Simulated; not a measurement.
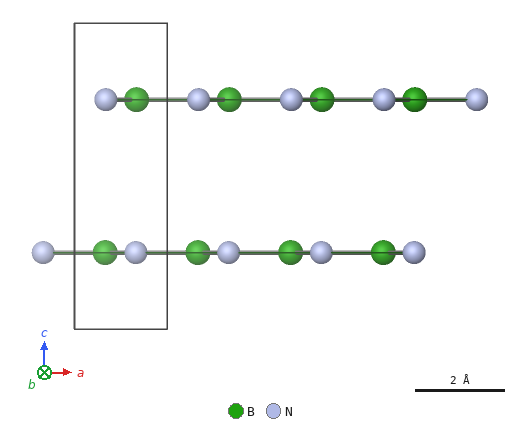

Starting structure of a crystal of BN (set up in Cmcm). A polyhedral model of the cell of the calculation, repeated 4 × 1 × 1 with one cell outlined, seen along the b axis.

Case: uniaxial strain along a of -4.0 %; b, c and atoms relaxed.

These are results of DFT r2SCAN, scalar-relativistic, plane waves, PAW, not measurements.

Input file:
```yaml
crystal:
  lattice:
    - [2.4008894129, 0.0, 0.0]
    - [-1.2004447065, 2.1875245162, 0.0]
    - [0.0, 0.0, 6.9430053254]
  atoms:
    - { symbol: B, position: [0.3306025934, 0.6610633955, 0.25] }
    - { symbol: B, position: [0.6693974066, 0.3389366045, 0.75] }
    - { symbol: "N", position: [0.3377367986, 0.6756983251, 0.75] }
    - { symbol: "N", position: [0.6622632014, 0.3243016749, 0.25] }
basis:
  ecutwfc: 500
kpoints:
  mp_grid: { grid: [12, 12, 4] }
hamiltonian:
  xc: r2scan
scf:
  occupations: { method: gaussian, width: 0.02 }
output:
  forces: true
  stress: true
  eigenvalues: true
relax:
  adjacent_minimum: "off"
  f_tol: 0.008
  max_steps: 40
  cell: { stress_tol: 0.015, fix: [a, angles] }
```

Run as
```bash
dft run input.yaml --threads 1 --pin off --max-ram 2560MiB --backend cpu --events-out ev --progress --plain --runs-dir out
```

> Where does the relaxation end?

The largest moves relative to the cell, 0.025 Å, are those of N3 and N4. N4 goes along [−1 −2 0]. By element the largest moves are N 0.025 Å, B 0.016 Å. Cell: a unchanged at 2.401 Å, b 2.495 → 2.493 Å (−0.1 %), c 6.943 → 6.887 Å (−0.8 %). Volume −0.9 %. Near-neighbour distances that change, for instance: B1–N4 1.451 → 1.441 Å, B1–N4 (another image) 1.408 → 1.413 Å. The space group, which depends on the tolerance, stays Cmcm (No. 63). Over 4 accepted moves (5 points after the start) the energy falls by 0.9 meV per atom. The largest force component goes from 0.39 to 0.00073 eV/Å. Pressure: 11.94 GPa at the start and 12.23 GPa at the end. At 1 point the geometry stayed and the basis and grid were re-selected for the new cell (energy shift of less than 0.05 meV per atom at most each time). The run took 88 s on 1 thread of Arm Neoverse V1, with other jobs on the host, peak memory 0.48 GiB.
